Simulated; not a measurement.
**Geometry relaxation, with input and output: Al12Ga4N15 (charge +2) (part 1 of 2)**

Al12Ga4N15 (defect cell, 31 atoms in the cell, total charge +2), computed with DFT PBE, scalar-relativistic, plane waves, PAW, spin-polarised.

The structure derives from a Materials Project entry. It belongs to a series of runs on one base structure; here: N vacancy (site a), charge +2, atoms relaxed at the host's cell, started again with a moment of 3 μB.

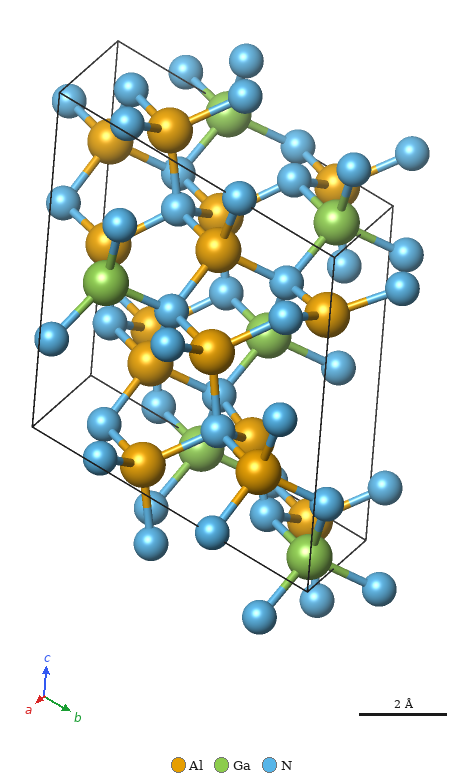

*The structure as given in the input (ball-and-stick view of the cell of the calculation, seen slightly off an axis; bonded neighbours outside the cell are drawn too). An atom can appear more than once, as a periodic image.*

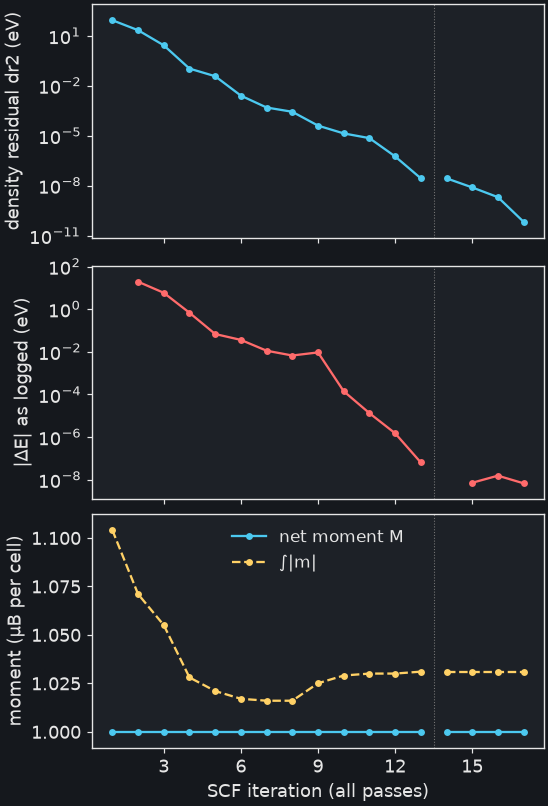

*Convergence of the self-consistent field: density residual dr2, size of the energy change and magnetic moment against the SCF iteration. The dotted lines part the SCF passes of the relaxation: geometry steps, rejected trials and re-solves on a re-selected basis.*

The passes take 13 and 4 iterations. The net moment stays at 1.0 μB per cell.

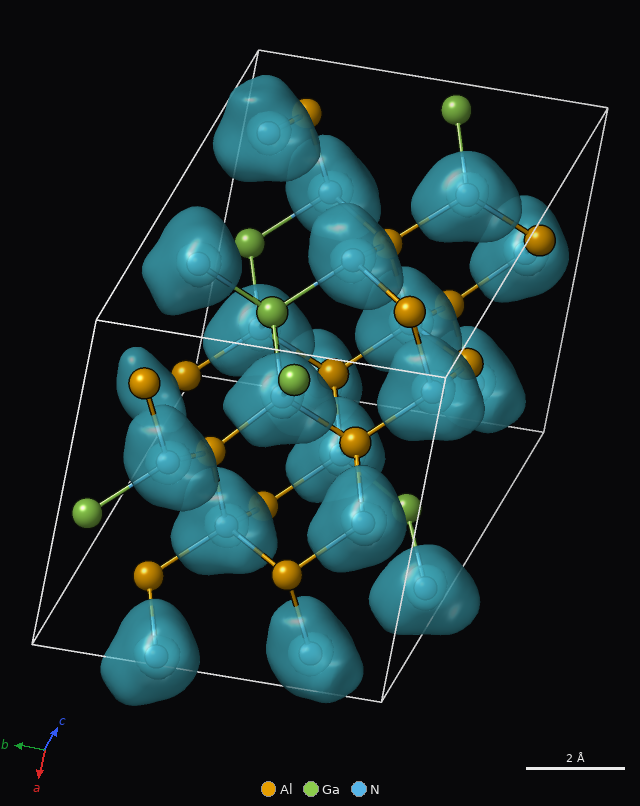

*Isosurface of the ELF at 0.7 (cyan), seen at an oblique angle. Only the valence region is drawn (cores and ρ < 0.01 e/Å³ removed). Sticks mark near contacts. The outline is the calculation cell.*

Along the contacts the grid gives the following. Al–N (1.85 Å): the ELF peaks at about 0.90 between the atoms (a polar covalent bond). Ga–N (1.90 Å): the ELF is about 0.50 at the midpoint. The fields are those of the smooth PAW valence density.

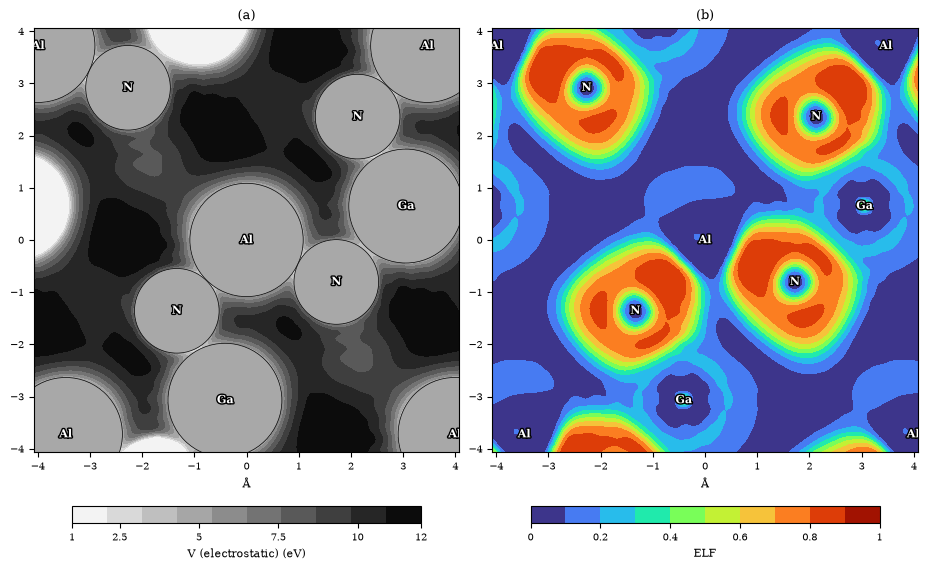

*(a) electrostatic potential energy of an electron; (b) electron localisation function on the (001) plane of the calculation cell. Grey discs, where drawn, cover atomic cores.*

Al–N (1.90 Å): the ELF peaks at about 0.90 between the atoms, which marks a polar covalent bond. Ga–N (1.95 Å): the ELF is about 0.45 at the midpoint. Ga–N (1.97 Å): the ELF is about 0.45 at the midpoint. Outside the cores the potential energy rises away from the atoms and is highest about 1.6 Å from the nearest atoms; outside the discs it spans about 10 eV, and its zero is arbitrary.

The input and output of the run follow.

**The input**
```yaml
crystal:
  lattice:
    - [5.0794255025, 0.0, 5.4552194158]
    - [5.0865818024, 0.0, -5.4555769118]
    - [-5.0830036525, 6.3021119177, 0.000178748]
  atoms:
    - { symbol: Al, position: [0.4586934447, 0.2897582548, 0.2492313005] }
    - { symbol: Al, position: [0.7094621441, 0.5405269543, 0.7507686995] }
    - { symbol: Al, position: [0.9578708883, 0.7893104503, 0.2479934505] }
    - { symbol: Al, position: [0.2098774378, 0.0413169998, 0.7520065495] }
    - { symbol: Al, position: [0.533470276, 0.6780331353, 0.2229983774], spin: 0.75 }
    - { symbol: Al, position: [0.8104718986, 0.9550347579, 0.7770016226], spin: 0.75 }
    - { symbol: Al, position: [0.0428245818, 0.211045252, 0.2502714353] }
    - { symbol: Al, position: [0.2925531465, 0.4607738167, 0.7497285647] }
    - { symbol: Al, position: [0.3904818742, 0.0977085551, 0.5], spin: 0.75 }
    - { symbol: Al, position: [0.6651999413, 0.3305739489, -0.0017858161] }
    - { symbol: Al, position: [0.9160737049, 0.5857449148, 0.5] }
    - { symbol: Al, position: [0.1669857574, 0.832359765, 0.0017858161] }
    - { symbol: Ga, position: [0.5815240121, 0.9188716402, 0.0002318899] }
    - { symbol: Ga, position: [0.8531093918, 0.1868761655, 0.5], spin: 0.75 }
    - { symbol: Ga, position: [0.0812921222, 0.4186397503, -0.0002318899] }
    - { symbol: Ga, position: [0.3329722116, 0.6671984316, 0.5] }
    - { symbol: "N", position: [0.8888573031, 0.22301754, -0.0006119281] }
    - { symbol: "N", position: [0.1373858202, 0.4722378421, 0.5] }
    - { symbol: "N", position: [0.3894692312, 0.7236294681, 0.0006119281] }
    - { symbol: "N", position: [0.268679367, 0.1024218577, 0.2484272055] }
    - { symbol: "N", position: [0.5202521615, 0.3539946523, 0.7515727945] }
    - { symbol: "N", position: [0.7713594834, 0.60161362, 0.2499173044] }
    - { symbol: "N", position: [0.0214421789, 0.8516963155, 0.7500826956] }
    - { symbol: "N", position: [0.8576038606, 0.0155237042, 0.2482733165] }
    - { symbol: "N", position: [0.1093305441, 0.2672503877, 0.7517266835] }
    - { symbol: "N", position: [0.3586814429, 0.5181101589, 0.2510287793] }
    - { symbol: "N", position: [0.6076526636, 0.7670813796, 0.7489712207] }
    - { symbol: "N", position: [0.4742230185, 0.1493020657, 0.0004689401] }
    - { symbol: "N", position: [0.722638358, 0.3980154396, 0.5] }
    - { symbol: "N", position: [0.9737540784, 0.6488331257, -0.0004689401] }
    - { symbol: "N", position: [0.2248229254, 0.8987842642, 0.5] }
  host:
    lattice:
      - [5.0830036525, 0.0, -0.000178748]
      - [0.0, 3.1510559588, 0.0]
      - [-0.00357815, 0.0, 5.4553981638]
    atoms:
      - { symbol: Al, position: [0.5001730955, 0.5, 0.1672992372] }
      - { symbol: Al, position: [0.000652717, 0.5, 0.835034312] }
      - { symbol: Al, position: [0.0009449671, 0.0, 0.3314836944] }
      - { symbol: Ga, position: [0.4994078357, 0.0, 0.6662203239] }
      - { symbol: "N", position: [0.1100961152, 0.0, 0.6662733442] }
      - { symbol: "N", position: [0.1228290369, 0.5, 0.1671683462] }
      - { symbol: "N", position: [0.6258355394, 0.5, 0.841234153] }
      - { symbol: "N", position: [0.6236596932, 0.0, 0.3252875891] }
total_charge: 2
basis:
  ecutwfc: 420
  xc_grid: 2
kpoints:
  mp_grid: { grid: [2, 2, 2], shift: [0.5, 0.5, 0.5] }
hamiltonian:
  xc: pbe
scf:
  occupations: { method: gaussian, width: 0.01 }
output:
  forces: true
  stress: false
  eigenvalues: true
  populations: true
  charged_corrections:
    defect_position: [0.63818473, 0.97191139, 0.5]
    epsilon: [[10.1413, 0.0, -0.0057], [0.0, 8.7777, 0.0], [-0.0057, 0.0, 8.8157]]
  write_density: true
  write_potential: true
  elf: true
  volumetric_format: npy
magnetization:
  spin_polarized: true
relax:
  adjacent_minimum: "off"
  f_tol: 0.025
  max_steps: 45
```

Command:
```bash
dft run input.yaml --threads 4 --pin off --max-ram 10240MiB --backend cpu --events-out ev --progress --plain --runs-dir out
```

**Log**
```
Engine: dft, aarch64-unknown-linux-gnu
Pseudopotentials: kind: paw
Pseudopotential: Al, paw, valence charge 3, recommended cutoff 420 eV (normal), Al.paw
Pseudopotential: Ga, paw, valence charge 13, recommended cutoff 420 eV (normal), Ga.paw
Pseudopotential: N, paw, valence charge 5, recommended cutoff 420 eV (normal), N.paw
Functional definition: PBE
  parameter kappa = 0.804
  parameter beta = 0.06672455060314922
  exchange = pbe_x(kappa = kappa, mu = beta*pi^2/3)
  correlation = pbe_c(beta = beta)
Crystal: 31 atoms, lattice volume = 349.513 Å³
Basis set: ecut = 420 eV, 6803 PW (Γ), exchange–correlation on 100×100×120 points (8 copies of the dense FFT grid, shifted against one another)
Bands: 113, of which v1, the nominal top of the filled ones, is band 81 counted from 1 (80 counted from 0)
Symmetry: 2 space group operations
Space group: Cm (ITA 8), of the structure as read, at distance tolerance 7.0e-5 Å
Magnetic group: BNS 8.32 (UNI 39), of the structure as read, at distance tolerance 7.0e-5 Å
k-points: 3 of 8 (time reversal used)
Non-local potential: Al, projectors of the file, l = 0: 2, l = 1: 2, l = 2: 1
Non-local potential: Ga, projectors of the file, l = 0: 2, l = 1: 2, l = 2: 3, l = 3: 1
Non-local potential: N, projectors of the file, l = 0: 2, l = 1: 2, l = 2: 1
PAW form: soft (Blöchl's): semilocal exchange-correlation on the pseudo side does not see the compensation charge
PAW one-centre angular grid: Al, 110 points (default); XC on 64 Gauss nodes
PAW one-centre angular grid: Ga, 590 points (default); XC on 64 Gauss nodes
PAW one-centre angular grid: N, 110 points (default); XC on 64 Gauss nodes
Initial density: superposition of atomic densities (chi_scale 0.1, normalization cell, long waves kept (reshape's long-wave potential 0.19 eV rms))
Starting moments: Σ|m| = 3 μB on 4 of 31 sites
Initial wavefunctions: pseudopotential atomic-orbital guess
Functional: x = pbe(κ = 0.804, μ = 0.2195149727645171), c = pbe(β = 0.06672455060314922)
SCF iter   1: F=—  HF=-27417.938061 eV  |F-HF|=—  |Δ(HF+E_count)|=         —  Δρ=8.02e-2 (↑7.23e-2 ↓8.02e-2)  dr2=8.41e1  dr2_m=1.26e0  M=1.000 μB ∫|m|=1.104 μB  β_m=0.30  ethr=3.10e-3  ⟨swp⟩=6.0  Hψ=2594  notcnv=0  defer=57
preconditioner: auto → Resta (q_TF=auto, 2.398 Å⁻¹)  ε∞=3.4  [insulator: Δε(μ)=0.213 eV  Ē_g=16.314 eV  σ=0.010 eV  W_gap=1.00  n_scr=78 (ndim 8)  ℏωp=25.2 eV  f_vac=0.000  D(μ)=0.00/eV (n_scr^D=0)  ε∞_Penn≈3.4]
spin=Collinear: Resta preconditioning applied to the charge; magnetization (m = ρ↑ − ρ↓) channel mixes plain (no charge-response kernel on spin).
SCF iter   2: F=—  HF=-27398.435833 eV  |F-HF|=—  |Δ(HF+E_count)|=    1.95e1  Δρ=4.26e-2 (↑3.60e-2 ↓4.26e-2)  dr2=2.12e1  dr2_m=6.12e-1  M=1.000 μB ∫|m|=1.071 μB  β_m=0.30  ethr=3.10e-3  ⟨swp⟩=3.0  Hψ=1318  notcnv=0  defer=167
SCF iter   3: F=—  HF=-27392.546209 eV  |F-HF|=—  |Δ(HF+E_count)|=    5.89e0  Δρ=2.14e-2 (↑1.81e-2 ↓2.14e-2)  dr2=2.62e0  dr2_m=3.02e-1  M=1.000 μB ∫|m|=1.055 μB  β_m=0.30  ethr=3.10e-3  ⟨swp⟩=3.5  Hψ=1316  notcnv=0  defer=167
SCF iter   4: F=—  HF=-27391.865205 eV  |F-HF|=—  |Δ(HF+E_count)|=   6.81e-1  Δρ=7.86e-3 (↑7.86e-3 ↓7.31e-3)  dr2=1.05e-1  dr2_m=1.51e-1  M=1.000 μB ∫|m|=1.028 μB  β_m=0.30  ethr=1.63e-3  ⟨swp⟩=2.7  Hψ=1200  notcnv=0  defer=167
SCF iter   5: F=—  HF=-27391.933745 eV  |F-HF|=—  |Δ(HF+E_count)|=   6.85e-2  Δρ=6.05e-3 (↑6.05e-3 ↓4.68e-3)  dr2=3.66e-2  dr2_m=7.63e-2  M=1.000 μB ∫|m|=1.021 μB  β_m=0.30  ethr=6.54e-5  ⟨swp⟩=2.7  Hψ=939  notcnv=0  defer=167
SCF iter   6: F=—  HF=-27391.969998 eV  |F-HF|=—  |Δ(HF+E_count)|=   3.63e-2  Δρ=3.60e-3 (↑3.60e-3 ↓3.39e-3)  dr2=2.50e-3  dr2_m=3.84e-2  M=1.000 μB ∫|m|=1.017 μB  β_m=0.30  ethr=2.28e-5  ⟨swp⟩=3.0  Hψ=854  notcnv=0  defer=167
SCF iter   7: F=—  HF=-27391.981275 eV  |F-HF|=—  |Δ(HF+E_count)|=   1.13e-2  Δρ=2.50e-3 (↑2.50e-3 ↓2.45e-3)  dr2=4.85e-4  dr2_m=1.95e-2  M=1.000 μB ∫|m|=1.016 μB  β_m=0.30  ethr=1.55e-6  ⟨swp⟩=2.5  Hψ=1019  notcnv=0  defer=167
Mixer restart at iter 7: flushing history
spin-set hold released at iteration 7 (site moments contracting): the magnetisation degrees of freedom join the quasi-Newton model from the next iteration; the mixer history was flushed
SCF iter   8: F=—  HF=-27391.988010 eV  |F-HF|=—  |Δ(HF+E_count)|=   6.73e-3  Δρ=1.78e-3 (↑1.78e-3 ↓1.76e-3)  dr2=2.69e-4  dr2_m=9.97e-3  M=1.000 μB ∫|m|=1.016 μB  β_m=0.65  ethr=3.01e-7  ⟨swp⟩=2.7  Hψ=1023  notcnv=0  defer=167
SCF iter   9: F=—  HF=-27391.997407 eV  |F-HF|=—  |Δ(HF+E_count)|=   9.40e-3  Δρ=1.54e-4 (↑1.54e-4 ↓1.25e-4)  dr2=3.97e-5  dr2_m=5.57e-5  M=1.000 μB ∫|m|=1.025 μB  β_m=0.82  ethr=1.67e-7  ⟨swp⟩=3.0  Hψ=1322  notcnv=0  defer=167
SCF iter  10: F=—  HF=-27391.997548 eV  |F-HF|=—  |Δ(HF+E_count)|=   1.42e-4  Δρ=7.21e-5 (↑3.48e-5 ↓7.21e-5)  dr2=1.35e-5  dr2_m=6.77e-6  M=1.000 μB ∫|m|=1.029 μB  β_m=0.89  ethr=9.70e-9  ⟨swp⟩=21.5  Hψ=7307  notcnv=0
SCF iter  11: F=—  HF=-27391.997562 eV  |F-HF|=—  |Δ(HF+E_count)|=   1.33e-5  Δρ=3.07e-5 (↑3.07e-5 ↓1.85e-5)  dr2=7.05e-6  dr2_m=4.33e-7  M=1.000 μB ∫|m|=1.030 μB  β_m=0.76  ethr=8.36e-9  ⟨swp⟩=11.3  Hψ=5467  notcnv=0
SCF iter  12: F=—  HF=-27391.997560 eV  |F-HF|=—  |Δ(HF+E_count)|=   1.51e-6  Δρ=9.72e-6 (↑9.72e-6 ↓3.99e-6)  dr2=5.63e-7  dr2_m=5.14e-8  M=1.000 μB ∫|m|=1.030 μB  β_m=0.73  ethr=4.38e-9  ⟨swp⟩=9.0  Hψ=4387  notcnv=0
SCF iter  13: F=-27391.997560 eV  HF=-27391.997560 eV  |F-HF|=7.10e-9  |Δ(HF+E_count)|=   6.44e-8  Δρ=2.16e-6 (↑1.76e-6 ↓2.16e-6)  dr2=2.72e-8  dr2_m=6.34e-9  M=1.000 μB ∫|m|=1.031 μB  ethr=3.50e-10  ⟨swp⟩=7.0  Hψ=3389  notcnv=0
SCF 1 converged in 13 iterations: F = -27391.997560 eV  dr2 = 2.72e-8
  greatest PAW one-centre occupation: 0.995 electrons in one spin orbital (limit 2), on the Ga atom at site 13 (counted from 0), in its partial waves of l = 2
relax step   1: F+E_penalty+E_count = -27391.99756014 eV  Δ(F+E_penalty+E_count) = +0.000e0 eV  max|allowed force component| = 1.245e-2 eV/Å  Δτ_max = 0.0000 Å  (13 SCF iters, dr2 threshold 1.56e-5 eV, accepted)
Initial density: handed on by an earlier stage of this run
Starting moments: Σ|m| = 3 μB on 4 of 31 sites; this step starts from the density that it was given
Initial wavefunctions: those handed on with the density
iter 1 solved again at ethr=1.69e-11 eV; its pass at ethr=3.10e-3 eV (dr2=2.72e-8 eV) is discarded
SCF iter   1: F=—  HF=-27391.997560 eV  |F-HF|=—  |Δ(HF+E_count)|=         —  Δρ=2.16e-6 (↑1.76e-6 ↓2.16e-6)  dr2=2.72e-8  dr2_m=6.34e-9  M=1.000 μB ∫|m|=1.031 μB  β_m=0.30  ethr=1.69e-11  ⟨swp⟩=1.0  Hψ=1608  notcnv=0
preconditioner: auto → Resta (q_TF=auto, 2.398 Å⁻¹)  ε∞=4.1  [insulator: Δε(μ)=0.809 eV  Ē_g=14.342 eV  σ=0.010 eV  W_gap=1.00  n_scr=78 (ndim 8)  ℏωp=25.2 eV  f_vac=0.000  D(μ)=0.00/eV (n_scr^D=0)  ε∞_Penn≈4.1]
spin=Collinear: Resta preconditioning applied to the charge; magnetization (m = ρ↑ − ρ↓) channel mixes plain (no charge-response kernel on spin).
iter 2 did not close the SCF: its close was put off for a magnetic moment that had not settled (scf_convergence_deferred on its scf_iter line)
SCF iter   2: F=-27391.997560 eV  HF=-27391.997560 eV  |F-HF|=1.63e-8  |Δ(HF+E_count)|=   7.21e-9  Δρ=1.49e-6 (↑1.21e-6 ↓1.49e-6)  dr2=7.73e-9  dr2_m=4.00e-9  M=1.000 μB ∫|m|=1.031 μB  β_m=0.46  ethr=1.69e-11  ⟨swp⟩=6.0  Hψ=2907  notcnv=0
iter 3 did not close the SCF: its close was put off for a magnetic moment that had not settled (scf_convergence_deferred on its scf_iter line)
SCF iter   3: F=-27391.997560 eV  HF=-27391.997560 eV  |F-HF|=5.30e-9  |Δ(HF+E_count)|=   1.55e-8  Δρ=7.51e-7 (↑6.50e-7 ↓7.51e-7)  dr2=2.01e-9  dr2_m=1.16e-9  M=1.000 μB ∫|m|=1.031 μB  β_m=0.68  ethr=4.80e-12  ⟨swp⟩=4.0  Hψ=2932  notcnv=0
SCF iter   4: F=-27391.997560 eV  HF=-27391.997560 eV  |F-HF|=1.82e-11  |Δ(HF+E_count)|=   6.77e-9  Δρ=7.77e-8 (↑7.64e-8 ↓7.77e-8)  dr2=6.63e-11  dr2_m=7.18e-12  M=1.000 μB ∫|m|=1.031 μB  ethr=1.25e-12  ⟨swp⟩=4.0  Hψ=2932  notcnv=0
SCF 2 converged in 4 iterations: F = -27391.997560 eV  dr2 = 6.63e-11
relax step   2: F+E_penalty+E_count = -27391.99756016 eV  Δ(F+E_penalty+E_count) = -2.248e-8 eV  max|allowed force component| = 1.248e-2 eV/Å  Δτ_max = 0.0000 Å  (4 SCF iters, accepted)
SCF converged after 4 iterations
Magnetization: 1.0000 μB (81.0000 up, 80.0000 down)
Absolute magnetization: 1.0333 μB (∫|ρ↑−ρ↓|, with the PAW one-centre terms)
Spin contamination: 0.0029 ħ² per cell (⟨S²⟩ above its minimum at these occupations)
Per-site moments (μB) at R_I (Å): [(0.00033039970679547197, 0.7802019697194594), (0.0003303997067954881, 0.7802019697194599), (0.00027175722353615266, 0.7799583117939436), (0.0002717572235362174, 0.7799583117939439), (0.009971786862556955, 0.7641949752034501), (0.009971786862556871, 0.7641949752034501), (0.0024813101796750782, 0.7820520313386269), (0.002481310179675081, 0.7820520313386262), (0.009930513258378132, 0.7670639438538115), (0.0009233526269114595, 0.7831805165854424), (0.0009918854979666027, 0.7861229469079877), (0.000923352626911484, 0.7831805165854423), (0.00045773857026627324, 0.8026760372077938), (0.01114504860618182, 0.7851062838723232), (0.0004577385702661486, 0.8026760372077941), (0.000819893732387367, 0.8017719918201216), (0.020784730837873012, 0.7641949752034501), (0.0032701893312347273, 0.7820520313386262), (0.020784730837873036, 0.7641949752034501), (0.01693725791431141, 0.7670639438538115), (0.016937257914311478, 0.7670639438538116), (0.017475555692981228, 0.7645211442291406), (0.017475555692981145, 0.7645211442291399), (0.024976357172031807, 0.7806871973647369), (0.024976357172031866, 0.7806871973647374), (0.01866537680807135, 0.7647674386078028), (0.018665376808071274, 0.7647674386078028), (0.0015541069166831033, 0.7799583117939439), (0.02505879877368682, 0.7825791221080274), (0.001554106916683125, 0.7799583117939436), (0.01652096715961538, 0.7681439755992375)]
Free energy (F): -27391.997560 eV
Harris-Foulkes:  -27391.997560 eV  (|F-HF|=1.82e-11)
Internal energy: -27391.997560 eV  (E = F + TS)
E sigma→0 (E₀):  -27391.997560 eV
Fermi energy:    8.299335 eV
--- Per-component energies (eV) ---
  E_band       = 20.984141
  E_kinetic    = 2727.373404
  E_local      = -12911.833645  (includes V_loc(G=0)·N_el)
  E_nonlocal   = 2511.222317
  E_hartree    = 5711.835313
  E_xc         = -1652.194693
  E_vxc        = -1723.205088  (∫ρ·V_xc dr)
  E_paw        = -15492.315753  (= ΣΔE_a)
  E_vpaw       = -2006.244487  (= ΣTr[D̂ρ^β])
  E_aug_tail   = 0.001191  (compensation charges beyond the density's cutoff)
  E_ewald      = -8286.085694
  E_smearing   = -0.000000  (= −TS)
  E_closure    = 0.000000  (closes the sum)
  E_deformation_potential = 33.417155  (in the stress; not in F)
  Σ components = -27391.997560   (vs F -27391.997560, Δ=0.00e0)
```

Cost: the PBE relaxation behind this (31 atoms in its input) took 31 s of wall time on 4 threads of Arm Neoverse V2, with a peak memory of 1.1 GiB. The machine was shared, so the time is rough. The program was a development build.
